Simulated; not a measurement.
## Run report: Ge16H11C2N, single-point calculation (part 2 of 2)

The same run, continued: Ge16H11C2N (slab, 30 atoms in the cell); DFT PBE+D3(BJ), scalar-relativistic, plane waves, PAW, no spin polarisation; cutoff 420 eV, 3×3×1 k-mesh, Gaussian smearing of 0.1 eV. The structure derives from an entry of the Crystallography Open Database. It belongs to a series of runs on one base structure; here: the whole at its places in the relaxed adsorbed structure.

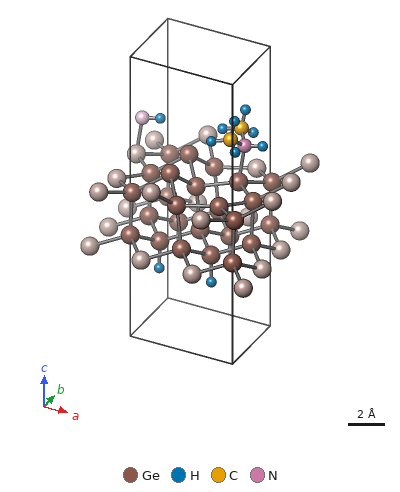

**Figure 1.** The structure as given in the input (ball-and-stick view of the cell of the calculation, with the vacuum cut short, seen slightly off an axis; neighbours outside the cell are drawn fainter).

Output, continued
```
  k-point 0: bands = ["-25.2317", "-25.2088", "-25.1660", "-25.1593", "-25.1442", "-25.1348", "-25.0797", "-25.0626", "-25.0560", "-25.0393", "-24.8369", "-24.8345", "-24.8205", "-24.8130", "-24.8094", "-24.7989", "-24.7987", "-24.7958", "-24.7841", "-24.7681", "-24.7641", "-24.7456", "-24.7455", "-24.7439", "-24.7283", "-24.7271", "-24.7209", "-24.7067", "-24.6864", "-24.6848", "-24.6700", "-24.6661", "-24.6561", "-24.6549", "-24.6545", "-24.6483", "-24.6468", "-24.6413", "-24.6402", "-24.6284", "-24.6267", "-24.6156", "-24.6103", "-24.6069", "-24.6040", "-24.5982", "-24.5978", "-24.5974", "-24.5795", "-24.5727", "-24.5720", "-24.5680", "-24.5604", "-24.5543", "-24.5538", "-24.5439", "-24.5400", "-24.5382", "-24.5331", "-24.5313", "-24.5253", "-24.5246", "-24.5194", "-24.5178", "-24.5158", "-24.5079", "-24.5018", "-24.4953", "-24.4846", "-24.4568", "-24.2234", "-24.2223", "-24.2163", "-24.2070", "-24.1788", "-24.1766", "-24.1694", "-24.1570", "-24.1546", "-24.1488", "-20.8486", "-15.1066", "-13.4437", "-12.2520", "-11.2170", "-10.4061", "-10.3161", "-10.2504", "-10.0926", "-9.7504", "-9.4911", "-9.3622", "-8.9430", "-8.6440", "-8.2205", "-8.1375", "-7.9924", "-7.5211", "-7.3860", "-7.3729", "-6.9517", "-6.7534", "-6.5890", "-6.4598", "-4.8635", "-4.3784", "-4.2249", "-4.1890", "-3.8738", "-2.9400", "-2.8809", "-2.8343", "-2.6333", "-2.6214", "-2.4918", "-1.7749", "-1.7480", "-1.6717", "-1.4843", "-1.1109", "-1.0850", "-0.9197", "-0.5416", "-0.3432", "-0.2223", "0.3231", "0.5117", "0.6545", "0.9470", "1.1498", "1.1879", "1.2250", "1.5230", "1.5539", "2.1630", "2.2615", "2.2988", "2.5203", "3.0354", "3.1563", "3.3086", "3.4857", "3.5345", "3.5870", "3.7367", "3.7421", "3.8784", "4.0252", "4.1771", "4.2606", "4.4274", "4.5208", "4.5552", "4.7293"]
  k-point 1: bands = ["-25.2316", "-25.2088", "-25.1661", "-25.1593", "-25.1442", "-25.1349", "-25.0815", "-25.0704", "-25.0484", "-25.0367", "-24.8436", "-24.8411", "-24.8243", "-24.8166", "-24.8112", "-24.8040", "-24.8004", "-24.7947", "-24.7842", "-24.7696", "-24.7572", "-24.7386", "-24.7312", "-24.7285", "-24.7216", "-24.7169", "-24.7097", "-24.7054", "-24.6864", "-24.6807", "-24.6707", "-24.6665", "-24.6634", "-24.6572", "-24.6542", "-24.6533", "-24.6500", "-24.6443", "-24.6345", "-24.6318", "-24.6279", "-24.6256", "-24.6201", "-24.6175", "-24.6054", "-24.6034", "-24.5990", "-24.5918", "-24.5860", "-24.5785", "-24.5759", "-24.5692", "-24.5623", "-24.5559", "-24.5536", "-24.5449", "-24.5384", "-24.5348", "-24.5326", "-24.5281", "-24.5258", "-24.5234", "-24.5194", "-24.5158", "-24.5126", "-24.5051", "-24.4972", "-24.4919", "-24.4830", "-24.4566", "-24.2225", "-24.2219", "-24.2163", "-24.2105", "-24.1783", "-24.1761", "-24.1681", "-24.1592", "-24.1529", "-24.1484", "-20.8485", "-15.1091", "-13.4425", "-11.9637", "-11.1618", "-10.9452", "-10.4451", "-10.3646", "-10.1968", "-10.0091", "-9.5308", "-9.3682", "-8.8700", "-8.6496", "-8.1784", "-8.0492", "-7.4648", "-7.1738", "-7.0869", "-7.0043", "-6.7910", "-6.6213", "-6.4893", "-6.0834", "-4.9174", "-4.4669", "-4.2251", "-4.1183", "-3.9287", "-3.5039", "-3.4396", "-2.9894", "-2.9282", "-2.8528", "-2.6766", "-2.5623", "-2.5427", "-2.2872", "-2.1774", "-1.5777", "-1.4647", "-1.0587", "-1.0203", "-0.7301", "-0.0184", "1.0605", "1.2112", "1.4823", "1.6471", "1.8041", "1.9608", "2.0725", "2.3735", "2.4430", "2.6044", "2.7546", "2.8393", "2.9988", "3.2441", "3.3100", "3.4395", "3.5382", "3.6667", "3.8074", "3.9572", "3.9867", "4.1099", "4.1989", "4.2668", "4.3093", "4.3900", "4.4646", "4.5172", "4.6573"]
  k-point 2: bands = ["-25.2317", "-25.2087", "-25.1660", "-25.1594", "-25.1442", "-25.1348", "-25.0798", "-25.0627", "-25.0562", "-25.0396", "-24.8451", "-24.8404", "-24.8224", "-24.8143", "-24.8126", "-24.8069", "-24.8033", "-24.7895", "-24.7831", "-24.7695", "-24.7610", "-24.7406", "-24.7312", "-24.7245", "-24.7204", "-24.7199", "-24.7097", "-24.7063", "-24.6870", "-24.6803", "-24.6698", "-24.6652", "-24.6576", "-24.6546", "-24.6524", "-24.6496", "-24.6456", "-24.6448", "-24.6405", "-24.6377", "-24.6297", "-24.6261", "-24.6245", "-24.6173", "-24.6015", "-24.6004", "-24.5962", "-24.5934", "-24.5847", "-24.5805", "-24.5735", "-24.5732", "-24.5684", "-24.5561", "-24.5497", "-24.5467", "-24.5367", "-24.5339", "-24.5294", "-24.5271", "-24.5258", "-24.5253", "-24.5205", "-24.5194", "-24.5116", "-24.5051", "-24.4958", "-24.4934", "-24.4846", "-24.4568", "-24.2233", "-24.2221", "-24.2163", "-24.2067", "-24.1788", "-24.1764", "-24.1695", "-24.1570", "-24.1546", "-24.1487", "-20.8485", "-15.1070", "-13.4454", "-11.9777", "-11.1544", "-10.8772", "-10.5015", "-10.3895", "-10.2053", "-9.9703", "-9.6081", "-9.3443", "-8.8693", "-8.6491", "-8.0835", "-8.0246", "-7.5244", "-7.1590", "-7.1513", "-6.8922", "-6.8160", "-6.6327", "-6.4436", "-6.1459", "-4.9593", "-4.4665", "-4.1928", "-4.1809", "-3.8645", "-3.6592", "-3.3517", "-3.0822", "-2.9883", "-2.8001", "-2.7890", "-2.4525", "-2.4479", "-2.3088", "-2.1271", "-1.6023", "-1.3155", "-1.1490", "-1.0390", "-0.6509", "0.0397", "1.0865", "1.1949", "1.4317", "1.5967", "1.6964", "1.9972", "2.1196", "2.3262", "2.3872", "2.6278", "2.6862", "3.0345", "3.1122", "3.2179", "3.4258", "3.5129", "3.5650", "3.6170", "3.7518", "3.7693", "3.9632", "4.0259", "4.1782", "4.2497", "4.2980", "4.3616", "4.4017", "4.5268", "4.5424"]
  k-point 4: bands = ["-25.2316", "-25.2088", "-25.1661", "-25.1593", "-25.1442", "-25.1349", "-25.0815", "-25.0704", "-25.0484", "-25.0367", "-24.8435", "-24.8412", "-24.8243", "-24.8164", "-24.8115", "-24.8040", "-24.8004", "-24.7945", "-24.7842", "-24.7697", "-24.7573", "-24.7386", "-24.7311", "-24.7286", "-24.7216", "-24.7170", "-24.7096", "-24.7054", "-24.6864", "-24.6808", "-24.6706", "-24.6665", "-24.6634", "-24.6571", "-24.6543", "-24.6532", "-24.6500", "-24.6442", "-24.6344", "-24.6319", "-24.6279", "-24.6256", "-24.6201", "-24.6175", "-24.6055", "-24.6033", "-24.5989", "-24.5918", "-24.5859", "-24.5785", "-24.5759", "-24.5692", "-24.5623", "-24.5559", "-24.5536", "-24.5449", "-24.5383", "-24.5348", "-24.5326", "-24.5282", "-24.5258", "-24.5234", "-24.5195", "-24.5158", "-24.5126", "-24.5051", "-24.4973", "-24.4918", "-24.4830", "-24.4566", "-24.2225", "-24.2219", "-24.2163", "-24.2105", "-24.1783", "-24.1761", "-24.1681", "-24.1592", "-24.1529", "-24.1484", "-20.8485", "-15.1091", "-13.4425", "-11.9636", "-11.1611", "-10.9455", "-10.4455", "-10.3651", "-10.1955", "-10.0095", "-9.5334", "-9.3672", "-8.8698", "-8.6500", "-8.1775", "-8.0463", "-7.4671", "-7.1706", "-7.0854", "-7.0109", "-6.7929", "-6.6198", "-6.4868", "-6.0835", "-4.9170", "-4.4660", "-4.2250", "-4.1183", "-3.9298", "-3.5041", "-3.4393", "-2.9894", "-2.9285", "-2.8536", "-2.6763", "-2.5637", "-2.5418", "-2.2872", "-2.1768", "-1.5774", "-1.4648", "-1.0580", "-1.0212", "-0.7303", "-0.0177", "1.0580", "1.2137", "1.4809", "1.6482", "1.8047", "1.9618", "2.0681", "2.3744", "2.4435", "2.6041", "2.7551", "2.8403", "3.0011", "3.2427", "3.3094", "3.4372", "3.5389", "3.6672", "3.8067", "3.9551", "3.9882", "4.1070", "4.2012", "4.2662", "4.3102", "4.3918", "4.4655", "4.5205", "4.6602"]
```

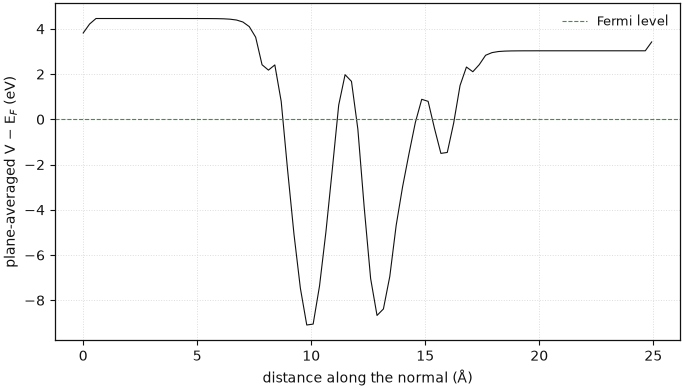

**Figure 2.** Plane average of the electrostatic potential energy of an electron across the cell, from the Fermi level. The vacuum level lies 3.03 eV above the Fermi level on the upper side and 4.46 eV on the lower.

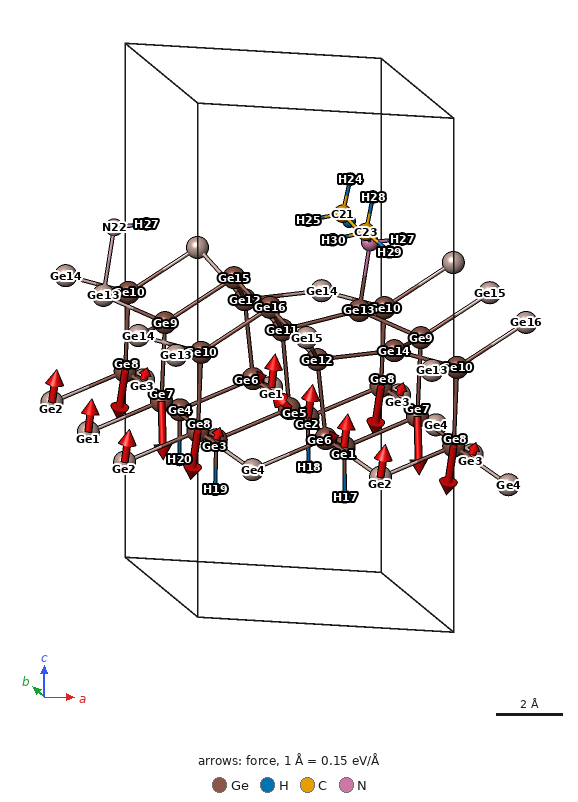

**Figure 3.** Forces on the atoms as red arrows (ball-and-stick view of the cell of the calculation, with the vacuum cut short, seen slightly off an axis; neighbours outside the cell are drawn fainter; atoms are numbered from 1 in the order of the input); the smallest are left out. The largest act on Ge7 (0.27 eV/Å); Ge8 (0.26 eV/Å); Ge1, Ge2 (0.16 eV/Å); Ge5 (0.13 eV/Å). The geometry is not a stationary point of this energy.

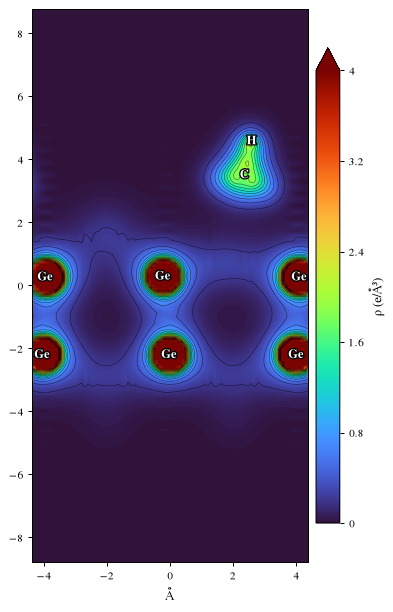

**Figure 4.** Valence charge density (pseudo) on the (11̄0) plane of the calculation cell, a cut from vacuum to vacuum. The section cuts through Ge, C and H sites. C–H (1.10 Å): ρ at the midpoint is about 2 e/Å³. Ge–Ge (2.47 Å): the density is about 0.48 e/Å³ at the midpoint. Ge–Ge (2.50 Å): ρ is about 0.46 e/Å³ halfway. The density dies away to nearly zero in the vacuum. In a PAW calculation such maps are meaningful between the atoms, not at the nuclei.

Key numbers

```csv
quantity,value
outcome,converged
electrons treated,248
free energy,−69782.1746 eV
"vacuum level above the Fermi level, top face",3.03 eV
"vacuum level above the Fermi level, bottom face",4.46 eV
Fermi energy,−0.283 eV
gap on the k-point mesh,0.12 eV
work function (upper face),3.03 eV
largest force (length of the vector),0.274 eV/Å
hardware,"4 threads of Intel Xeon @ 2.50GHz (Skylake/Cascade Lake), 189 GiB of memory available, shared host"
wall time,59 s (CPU time 3.6 min)
peak memory,3.9 GiB
```
